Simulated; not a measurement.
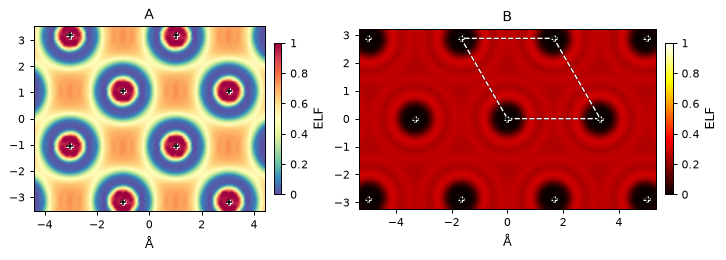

The ELF of 2 systems, each on a plane through atoms (crosses mark nuclei in the plane).

Method: DFT PBE+D3(BJ), scalar-relativistic, plane waves, PAW.

System 1: Li, the (101) plane of the calculation cell. Space group Immm; computed without spin polarisation.

```cif
data_structure
_symmetry_space_group_name_H-M 'P 1'
_symmetry_Int_Tables_number 1
_cell_length_a 3.0108
_cell_length_b 4.0657
_cell_length_c 5.1408
_cell_angle_alpha 113.293
_cell_angle_beta 107.028
_cell_angle_gamma 90.000
_cell_volume 54.78
loop_
_atom_site_label
_atom_site_type_symbol
_atom_site_fract_x
_atom_site_fract_y
_atom_site_fract_z
_atom_site_occupancy
Li1 Li 0.33333 0.33333 0.66667 1
Li2 Li 0.66667 0.66667 0.33333 1
Li3 Li 0.00000 0.00000 0.00000 1
```

System 2: In, the (001) plane of the conventional cell. Space group P6₃/mmc; a structure from a database of computed crystals, not necessarily the ambient phase.

```
CELL_PARAMETERS angstrom
3.32679 0.00000 0.00000
-1.66339 2.88108 0.00000
0.00000 0.00000 10.88382
ATOMIC_POSITIONS crystal
In 0.00000 0.00000 0.00000
In 0.33333 0.66667 0.25000
In 0.00000 0.00000 0.50000
In 0.66667 0.33333 0.75000
```

Match each panel to its system.

Answer. Panel A is system 1, Li: the plane holds Li. Li–Li (2.94 Å): the ELF reaches about 0.50 near the midpoint. Panel B is system 2, In: the plane holds In. In–In (3.33 Å): the ELF is about 0.25 at the midpoint (no shared electron pair shows on this line).

Timing: of two timed runs behind this (PBE+D3(BJ) cell relaxation; inputs of 3 to 4 atoms), the shorter took 29 s of wall time and the longer 1.8 min, on one thread of Intel Xeon 6975P-C (Granite Rapids) or Intel Xeon Platinum 8488C (Sapphire Rapids). Launch command: `dft run input.yaml --threads 1 --pin off --max-ram 2560MiB --backend cpu --events-out ev --progress --plain --runs-dir out`. The hosts were shared with other jobs. The program was a development build.
